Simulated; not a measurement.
**Ta₂Si: 5 runs along one coordinate**

System: Ta₂Si (6 atoms in the cell).
Method: DFT r2SCAN, scalar-relativistic, plane waves, PAW, no spin polarisation.

The 5 runs differ only in the geometry, by a shift of atoms along one path in a fixed cell. The shift s is measured from run 3: Ta1 moves along the Cartesian direction (0.00, 0.00, 1.00), and Ta2, Ta3 and Ta4 with it in fixed proportion. The structure derives from a Materials Project entry.

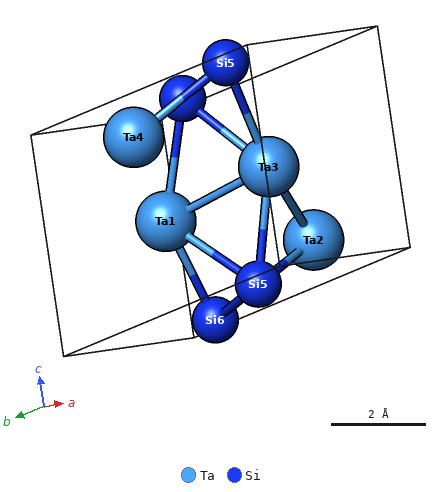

Figure 1. The structure of run 3 (ball-and-stick view of the cell of the calculation, seen at an oblique angle; atoms are numbered from 1 in the order of the input). An atom can appear more than once, as a periodic image.

### Input of run 3
```yaml
crystal:
  lattice:
    - [-3.0841136445, 3.0841136445, 2.5247022101]
    - [3.0841136445, -3.0841136445, 2.5247022101]
    - [3.0841136445, 3.0841136445, -2.5247022101]
  atoms:
    - { symbol: Ta, position: [0.7007176139, 0.8735485705, 0.5] }
    - { symbol: Ta, position: [0.7992823861, 0.2992823861, 0.1728309566] }
    - { symbol: Ta, position: [0.3735485705, 0.2007176139, 0.5] }
    - { symbol: Ta, position: [0.1264514295, 0.6264514295, 0.8271690434] }
    - { symbol: Si, position: [0.25, 0.25, 0.0] }
    - { symbol: Si, position: [0.75, 0.75, 0.0] }
basis:
  ecutwfc: 500
kpoints:
  mp_grid: { grid: [12, 12, 12] }
hamiltonian:
  xc: r2scan
scf:
  occupations: { method: gaussian, width: 0.15 }
output:
  forces: true
  stress: true
  eigenvalues: true
```

Command:
```bash
dft run input.yaml --threads 2 --pin off --max-ram 5120MiB --backend cpu --events-out ev --progress --plain --runs-dir out
```

Run 4 differs from it as follows:
```diff
-    - { symbol: Ta, position: [0.7007176139, 0.8735485705, 0.5] }
-    - { symbol: Ta, position: [0.7992823861, 0.2992823861, 0.1728309566] }
-    - { symbol: Ta, position: [0.3735485705, 0.2007176139, 0.5] }
-    - { symbol: Ta, position: [0.1264514295, 0.6264514295, 0.8271690434] }
+    - { symbol: Ta, position: [0.7081442324, 0.880975189, 0.5] }
+    - { symbol: Ta, position: [0.7918557676, 0.2918557676, 0.1728309566] }
+    - { symbol: Ta, position: [0.380975189, 0.2081442324, 0.5] }
+    - { symbol: Ta, position: [0.119024811, 0.619024811, 0.8271690434] }
```

### Results, with one run withheld

| run | shift s of Ta1 (Å) | free energy per atom, from the lowest run given (meV) | pressure (GPa) | force along the path (eV/Å) |
| --- | --- | --- | --- | --- |
| 1 | −0.4875 | 449.16 | 12.21 | 17.587 |
| 2 | −0.1125 | 0.00 | 0.80 | −5.221 |
| 3 | 0.0000 | 166.49 | 4.87 | −12.290 |
| 4 | 0.0375 | ? | ? | ? |
| 5 | 0.0750 | 344.16 | 9.41 | −15.990 |

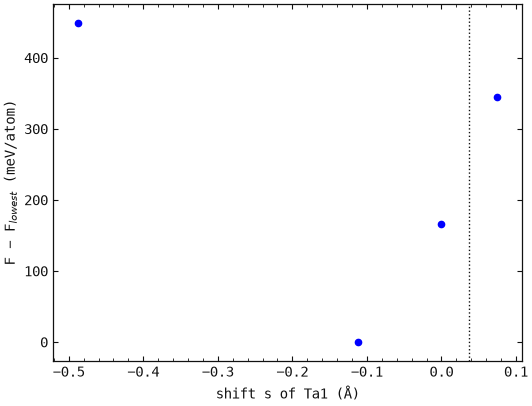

Figure 2. Free energy per atom of the runs given; the dotted line marks run 4.

Fit the runs given and predict run 4.

A quadratic polynomial in the coordinate, fitted to the 4 runs given, misses them by at most 3.56 meV per atom. With x = s + 0.1313, it reads F = −11.778 + 623.8 x + 5383 x² (meV per atom). At run 4 it gives 246.90 meV per atom, and the run itself gives 249.56. The slope of the fit gives a force −dF/ds of −14.647 eV/Å along the path (summed over the atoms that move), and the printed forces give −14.252 eV/Å. The fit has its minimum at s = −0.1892 Å. The fit misses that run by 2.66 meV per atom.

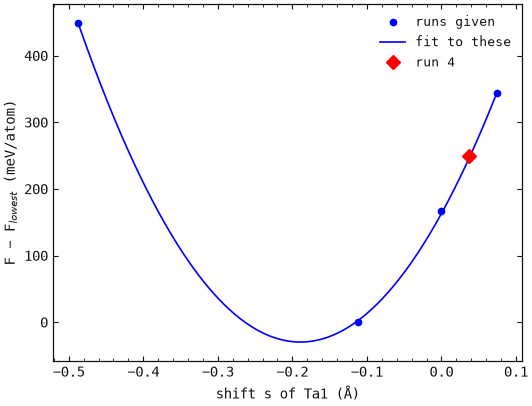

Figure 3. The fit and the withheld run.

### Output, shortened to warnings, some set-up lines, iterations and results (run 4)
```
Basis set: ecut = 500 eV, 2441 PW (Γ), exchange–correlation on 160×160×160 points (64 copies of the dense FFT grid, shifted against one another)
Symmetry: 8 space group operations
k-points: 163 of 1728 (time reversal used)
Initial density: superposition of atomic densities (neutral atoms: chi_scale 0, normalization atom), corrected by the library's trained network
[...]
SCF iter   1: F=—  HF=-41057.308020 eV  |F-HF|=—  |Δ(HF+E_count)|=         —  Δρ=6.62e-3  dr2=4.39e-2  dr2_τ=1.08e-1  ethr=1.77e-3  ⟨swp⟩=5.6  Hψ=25098  notcnv=0
SCF iter   2: F=—  HF=-41057.395679 eV  |F-HF|=—  |Δ(HF+E_count)|=   8.77e-2  Δρ=4.36e-3  dr2=1.84e-2  dr2_τ=7.39e-4  ethr=7.31e-5  ⟨swp⟩=2.0  Hψ=9474  notcnv=0
SCF iter   3: F=—  HF=-41057.395030 eV  |F-HF|=—  |Δ(HF+E_count)|=   6.49e-4  Δρ=5.97e-4  dr2=5.70e-4  dr2_τ=1.51e-4  ethr=3.06e-5  ⟨swp⟩=2.0  Hψ=8090  notcnv=0
SCF iter   4: F=—  HF=-41057.394983 eV  |F-HF|=—  |Δ(HF+E_count)|=   4.71e-5  Δρ=2.25e-4  dr2=5.10e-5  dr2_τ=1.70e-6  ethr=9.50e-7  ⟨swp⟩=2.0  Hψ=8104  notcnv=0
SCF iter   5: F=—  HF=-41057.394984 eV  |F-HF|=—  |Δ(HF+E_count)|=   1.35e-6  Δρ=4.78e-5  dr2=2.49e-6  dr2_τ=1.35e-7  ethr=8.51e-8  ⟨swp⟩=2.0  Hψ=8122  notcnv=0
SCF iter   6: F=—  HF=-41057.394985 eV  |F-HF|=—  |Δ(HF+E_count)|=   2.42e-7  Δρ=1.24e-5  dr2=1.43e-7  dr2_τ=1.10e-8  ethr=4.16e-9  ⟨swp⟩=3.0  Hψ=10525  notcnv=0
SCF iter   7: F=-41057.394985 eV  HF=-41057.394985 eV  |F-HF|=6.48e-10  |Δ(HF+E_count)|=   2.28e-8  Δρ=1.85e-6  dr2=2.78e-9  dr2_τ=2.94e-10  ethr=1.67e-10  ⟨swp⟩=8.1  …
SCF 1 converged in 7 iterations: F = -41057.394985 eV  dr2 = 2.78e-9
SCF converged after 7 iterations
Free energy (F): -41057.394985 eV
Harris-Foulkes:  -41057.394985 eV  (|F-HF|=6.48e-10)
Internal energy: -41057.345827 eV  (E = F + TS)
E sigma→0 (E₀):  -41057.370406 eV
Entropy (-TS):   -0.049157 eV (-8.193 meV/atom)
Fermi energy:    17.492064 eV
--- Per-component energies (eV) ---
  E_band       = -468.587382
  E_kinetic    = 1562.609247
  E_local      = -2563.252331  (includes V_loc(G=0)·N_el)
  E_nonlocal   = 109.411082
  E_hartree    = 929.835716
  E_xc         = -927.448173
  E_vxc        = -997.353808  (∫ρ·V_xc dr)
  E_paw        = -34732.246056  (= ΣΔE_a)
  E_vpaw       = -488.672877  (= ΣTr[D̂ρ^β])
  E_aug_tail   = 0.000338  (compensation charges beyond the density's cutoff)
  E_vtau       = 48.999769  (kinetic-family band-sum trace: ∫τ·v_τ [+ j·A + Jᵃ·Aᵃ] dr)
  E_ewald      = -5433.077663
  E_core_change = -3.177987  (= ΣΔE_core)
  E_smearing   = -0.049157  (= −TS)
  E_closure    = 0.000000  (closes the sum)
  Σ components = -41057.394985   (vs F -41057.394985, Δ=0.00e0)
--- Forces (eV/Å), atoms counted from 1 ---
  atom   1  Ta    -0.05860402     0.05860402    -3.56298803
  atom   2  Ta    -0.05860402    -0.05860402     3.56298803
  atom   3  Ta     0.05860402    -0.05860402    -3.56298803
  atom   4  Ta     0.05860402     0.05860402     3.56298803
  atom   5  Si    -0.00000000     0.00000000     0.00000000
  atom   6  Si     0.00000000     0.00000000     0.00000000
  max |Σ_I F_I| component: 4.44e-16 eV/Å
--- Stress (GPa, compression-positive) ---
        7.968123       0.000000       0.000000
        0.000000       7.968123      -0.000000
        0.000000      -0.000000       4.947625
  P = ⅓ Tr σ = 6.9613 GPa (69.613 kbar)
```

Notes: Spin–orbit coupling is left out, which matters for Ta.

Run times: 5 timed runs behind this (r2SCAN single point; inputs of 6 atoms) took 21 to 36 s of wall time each (median 23 s), on 2 threads of virtual AMD Turin (Zen 5). The hosts were shared with other jobs. The program was a development build.
